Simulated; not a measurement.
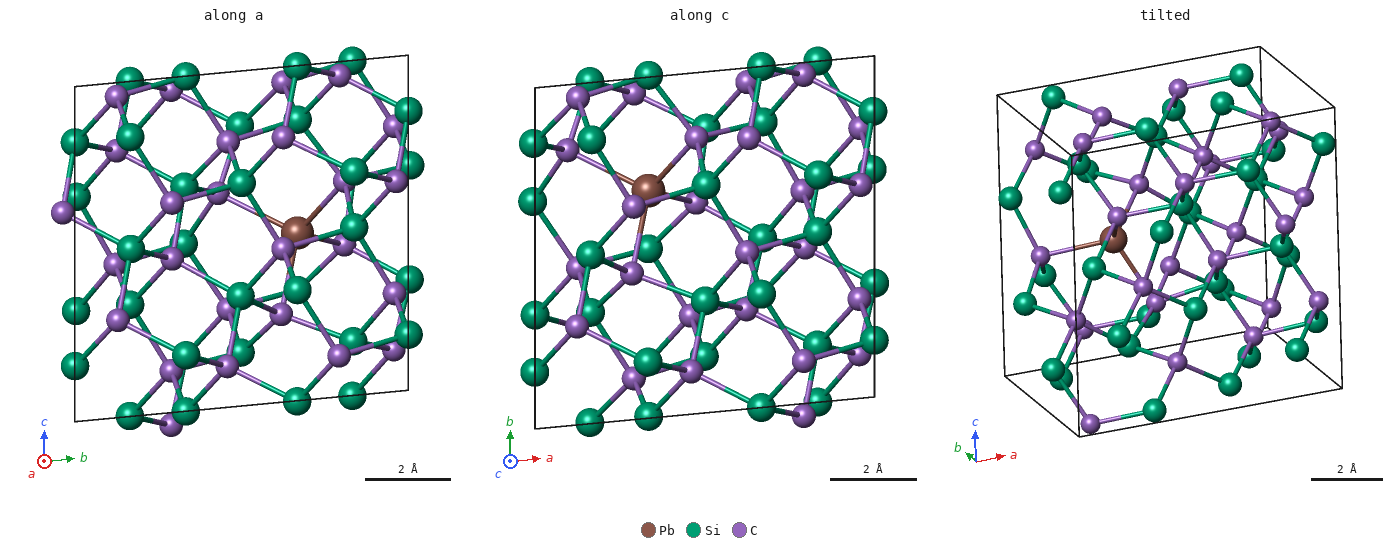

Structure drawing (ball-and-stick), viewed along the a axis, along the c axis and slightly off an axis. The lines enclose the simulation cell; boundary atoms appear with their images.

- The formula is Si23PbC24.
- The symmetry is that of R3 (No. 146), on a rhombohedral (trigonal R) lattice.
- It has 48 atoms to the cell (23 Si, 1 Pb, 24 C).
- The Pb atoms are each bonded to four C in a tetrahedral arrangement at about 2.2 Å. Each Si atom is coordinated by four C in a tetrahedral arrangement at about 1.9 Å.
- Within bonding distance, the neighbour counts come to C 4.
- The bonds build a three-dimensional framework.

It goes back to a structure listed in the Materials Project, repeated into a supercell with a point defect put in. The atoms were relaxed in a fixed cell with DFT PBE, scalar-relativistic, plane waves, PAW.

Cost: a run of the PBE relaxation behind this (48 atoms in its input) took 59 s of wall time on 4 threads of Arm Neoverse V1, with a peak memory of 1.1 GiB. The host was shared, so the time is rough. The program was a development build.
